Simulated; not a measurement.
## From Tl to Al

System: Tl (Fm-3m, 1 atom in the cell).
Method of run 1: DFT PBEsol, scalar-relativistic, plane waves, PAW, no spin polarisation.
System of run 2: Al (Fm-3m, 1 atom in the cell).

On run 1: The structure was made by swapping elements on the sites of another compound; it need not be a known phase. On run 2: The structure derives from a Materials Project entry. Text and figures count atoms from 1; the logs count them from 0 in places.

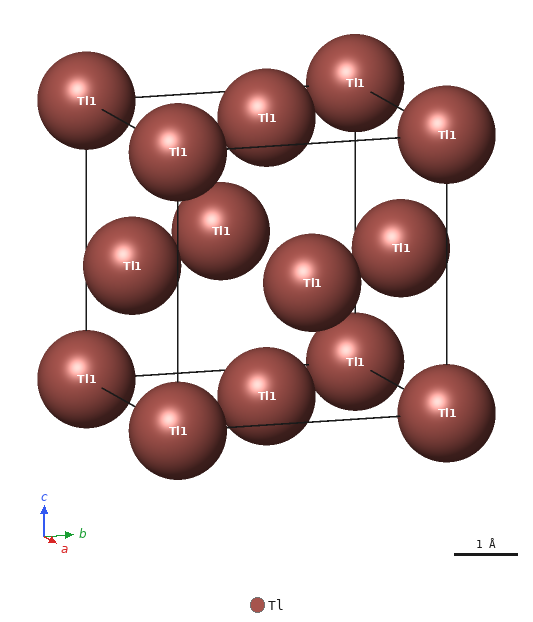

The structure as given in the input (spheres-only view of the cell 4 times as large as that of the calculation, set on its symmetry axes, seen slightly off an axis; atoms are numbered from 1 in the order of the input). An atom can appear more than once, as a periodic image.

## The input, run 1
```yaml
crystal:
  lattice:
    - [0.0, 2.2676439788, 2.2676439788]
    - [2.2676439788, 0.0, 2.2676439788]
    - [2.2676439788, 2.2676439788, 0.0]
  atoms:
    - { symbol: Tl, position: [0.0, 0.0, 0.0] }
basis:
  ecutwfc: 420
kpoints:
  mp_grid: { grid: [6, 6, 6] }
hamiltonian:
  xc: pbesol
scf:
  occupations: { method: gaussian, width: 0.1 }
output:
  forces: true
  stress: true
  eigenvalues: true
```

Launched with:
```bash
dft run input.yaml --threads 1 --pin off --max-ram 2560MiB --backend cpu --events-out ev --progress --plain --runs-dir out
```

Hardware: 1 thread of Intel Xeon @ 2.90GHz (Ice Lake), 32 GiB of memory available, shared host.

## Output, shortened to warnings, some set-up lines, iterations and results (run 1)
```
Basis set: ecut = 420 eV, 459 PW (Γ), exchange–correlation on 48×48×48 points (8 copies of the dense FFT grid, shifted against one another)
Symmetry: 48 space group operations
k-points: 16 of 216
Initial density: superposition of atomic densities (neutral atoms: chi_scale 0, normalization atom), corrected by the library's trained network
[...]
SCF iter   1: F=—  HF=-11295.485680 eV  |F-HF|=—  |Δ(HF+E_count)|=         —  Δρ=2.17e-3  dr2=1.05e-3  ethr=1.77e-3  ⟨swp⟩=5.2  Hψ=1112  notcnv=0
SCF iter   2: F=—  HF=-11295.484795 eV  |F-HF|=—  |Δ(HF+E_count)|=   8.85e-4  Δρ=1.26e-3  dr2=4.36e-4  ethr=8.10e-6  ⟨swp⟩=2.6  Hψ=401  notcnv=0
SCF iter   3: F=—  HF=-11295.484661 eV  |F-HF|=—  |Δ(HF+E_count)|=   1.34e-4  Δρ=6.38e-4  dr2=1.00e-4  ethr=3.35e-6  ⟨swp⟩=2.0  Hψ=270  notcnv=0
SCF iter   4: F=—  HF=-11295.484619 eV  |F-HF|=—  |Δ(HF+E_count)|=   4.14e-5  Δρ=1.28e-4  dr2=3.37e-6  ethr=7.72e-7  ⟨swp⟩=2.2  Hψ=258  notcnv=0
SCF iter   5: F=—  HF=-11295.484613 eV  |F-HF|=—  |Δ(HF+E_count)|=   5.85e-6  Δρ=1.69e-5  dr2=4.26e-8  ethr=2.59e-8  ⟨swp⟩=2.2  Hψ=267  notcnv=0
SCF iter   6: F=-11295.484613 eV  HF=-11295.484613 eV  |F-HF|=5.69e-10  |Δ(HF+E_count)|=   9.03e-9  Δρ=2.09e-6  dr2=1.24e-9  ethr=3.28e-10  ⟨swp⟩=3.4  Hψ=660  notcnv=0
SCF 1 converged in 6 iterations: F = -11295.484613 eV  dr2 = 1.24e-9
SCF converged after 6 iterations
Free energy (F): -11295.484613 eV
Harris-Foulkes:  -11295.484613 eV  (|F-HF|=5.69e-10)
Internal energy: -11295.475595 eV  (E = F + TS)
E sigma→0 (E₀):  -11295.480104 eV
Entropy (-TS):   -0.009018 eV (-9.018 meV/atom)
Fermi energy:    13.466438 eV
--- Per-component energies (eV) ---
  E_band       = 44.460047
  E_kinetic    = 336.378163
  E_local      = -753.163680  (includes V_loc(G=0)·N_el)
  E_nonlocal   = 319.215833
  E_hartree    = 280.064716
  E_xc         = -230.368792
  E_vxc        = -144.337933  (∫ρ·V_xc dr)
  E_paw        = -10017.569877  (= ΣΔE_a)
  E_vpaw       = -273.762724  (= ΣTr[D̂ρ^β])
  E_aug_tail   = 0.000033  (compensation charges beyond the density's cutoff)
  E_ewald      = -1230.070257
  E_core_change = 0.038265  (= ΣΔE_core)
  E_smearing   = -0.009018  (= −TS)
  E_closure    = -0.000000  (closes the sum)
  Σ components = -11295.484613   (vs F -11295.484613, Δ=0.00e0)
--- Forces (eV/Å), atoms counted from 1 ---
  atom   1  Tl    -0.00000000    -0.00000000     0.00000000
  max |Σ_I F_I| component: 3.12e-31 eV/Å
--- Stress (GPa, compression-positive) ---
       12.919007      -0.000000      -0.000000
        0.000000      12.919007       0.000000
       -0.000000      -0.000000      12.919007
  P = ⅓ Tr σ = 12.9190 GPa (129.190 kbar)
```

The input of run 2 differs as follows (lines with − go, lines with + come):
```diff
-    - [0.0, 2.2676439788, 2.2676439788]
-    - [2.2676439788, 0.0, 2.2676439788]
-    - [2.2676439788, 2.2676439788, 0.0]
+    - [0.0, 2.0194648466, 2.0194648466]
+    - [2.0194648466, 0.0, 2.0194648466]
+    - [2.0194648466, 2.0194648466, 0.0]
-    - { symbol: Tl, position: [0.0, 0.0, 0.0] }
+    - { symbol: Al, position: [0.0, 0.0, 0.0] }
-  mp_grid: { grid: [6, 6, 6] }
+  mp_grid: { grid: [8, 8, 8] }
```

Predict how the results change.

The total energies belong to different systems, so their difference says nothing on which is more stable or more accurate. The pressure goes from 12.92 to −1.31 GPa. The volume per atom goes from 23.32 to 16.47 Å³. The number of SCF iterations is the same. The irreducible k-points go from 16 to 29. The plane waves at Γ go from 459 to 331.

## Output, shortened to warnings, some set-up lines, iterations and results (run 2)
```
Basis set: ecut = 420 eV, 331 PW (Γ), exchange–correlation on 40×40×40 points (8 copies of the dense FFT grid, shifted against one another)
Symmetry: 48 space group operations
k-points: 29 of 512
Initial density: superposition of atomic densities (neutral atoms: chi_scale 0, normalization atom), corrected by the library's trained network
[...]
SCF iter   1: F=—  HF=-524.542294 eV  |F-HF|=—  |Δ(HF+E_count)|=         —  Δρ=9.54e-4  dr2=1.15e-4  ethr=1.77e-3  ⟨swp⟩=4.8  Hψ=1506  notcnv=0
SCF iter   2: F=—  HF=-524.542298 eV  |F-HF|=—  |Δ(HF+E_count)|=   4.17e-6  Δρ=4.34e-4  dr2=2.12e-5  ethr=3.84e-6  ⟨swp⟩=1.4  Hψ=421  notcnv=0
SCF iter   3: F=—  HF=-524.542317 eV  |F-HF|=—  |Δ(HF+E_count)|=   1.91e-5  Δρ=2.74e-5  dr2=7.61e-8  ethr=7.08e-7  ⟨swp⟩=1.0  Hψ=160  notcnv=0
SCF iter   4: F=-524.542317 eV  HF=-524.542317 eV  |F-HF|=3.44e-11  |Δ(HF+E_count)|=   1.96e-8  Δρ=7.66e-7  dr2=4.55e-11  ethr=2.54e-9  ⟨swp⟩=1.2  Hψ=166  notcnv=0
SCF iter   5: F=-524.542317 eV  HF=-524.542317 eV  |F-HF|=1.14e-13  |Δ(HF+E_count)|=  4.90e-11  Δρ=6.67e-8  dr2=5.08e-13  ethr=1.52e-12  ⟨swp⟩=2.0  Hψ=204  notcnv=0
SCF iter   6: F=-524.542317 eV  HF=-524.542317 eV  |F-HF|=1.14e-13  |Δ(HF+E_count)|=  1.14e-13  Δρ=2.11e-8  dr2=8.03e-14  ethr=1.00e-12  ⟨swp⟩=2.1  Hψ=598  notcnv=0
SCF 1 converged in 6 iterations: F = -524.542317 eV  dr2 = 8.03e-14
SCF converged after 6 iterations
Free energy (F): -524.542317 eV
Harris-Foulkes:  -524.542317 eV  (|F-HF|=1.14e-13)
Internal energy: -524.539176 eV  (E = F + TS)
E sigma→0 (E₀):  -524.540746 eV
Entropy (-TS):   -0.003142 eV (-3.142 meV/atom)
Fermi energy:    7.958110 eV
--- Per-component energies (eV) ---
  E_band       = 10.445296
  E_kinetic    = 22.871918
  E_local      = 9.775951  (includes V_loc(G=0)·N_el)
  E_nonlocal   = 10.359137
  E_hartree    = 0.108051
  E_xc         = -39.406077
  E_vxc        = -29.163379  (∫ρ·V_xc dr)
  E_paw        = -454.710243  (= ΣΔE_a)
  E_vpaw       = -3.614429  (= ΣTr[D̂ρ^β])
  E_aug_tail   = -0.000003  (compensation charges beyond the density's cutoff)
  E_ewald      = -73.557049
  E_core_change = 0.019139  (= ΣΔE_core)
  E_smearing   = -0.003142  (= −TS)
  E_closure    = 0.000000  (closes the sum)
  Σ components = -524.542317   (vs F -524.542317, Δ=0.00e0)
--- Forces (eV/Å), atoms counted from 1 ---
  atom   1  Al    -0.00000000    -0.00000000     0.00000000
  max |Σ_I F_I| component: 1.64e-32 eV/Å
--- Stress (GPa, compression-positive) ---
       -1.306157       0.000000       0.000000
       -0.000000      -1.306157      -0.000000
        0.000000      -0.000000      -1.306157
  P = ⅓ Tr σ = -1.3062 GPa (-13.062 kbar)
```

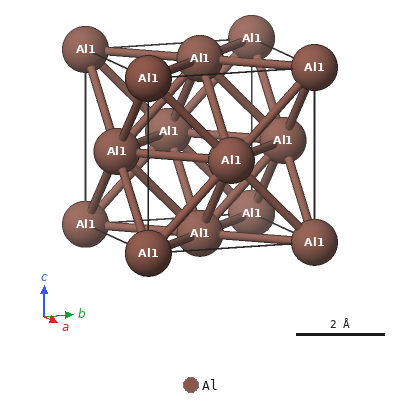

The input structure of run 2 (ball-and-stick view of the cell 4 times as large as that of the calculation, set on its symmetry axes, seen slightly off an axis; atoms are numbered from 1 in the order of the input). An atom can appear more than once, as a periodic image.

## The two runs side by side

```tsv
quantity	run 1	run 2
outcome	converged	converged
free energy per atom (eV)	−11295.4846	−524.5423
energy per atom, smearing taken to zero (eV)	−11295.4801	−524.5407
gap on the mesh (eV)	0.00	0.00
pressure (GPa)	12.92	−1.31
volume per atom (Å³)	23.32	16.47
largest force (eV/Å)	0.000	0.000
SCF iterations	6	6
irreducible k-points	16	29
plane waves at Γ	459	331
```

For run 1: Spin–orbit coupling is left out, which matters for Tl. The cell is under a pressure of 12.9 GPa at this level, so it is not at its volume of zero pressure.
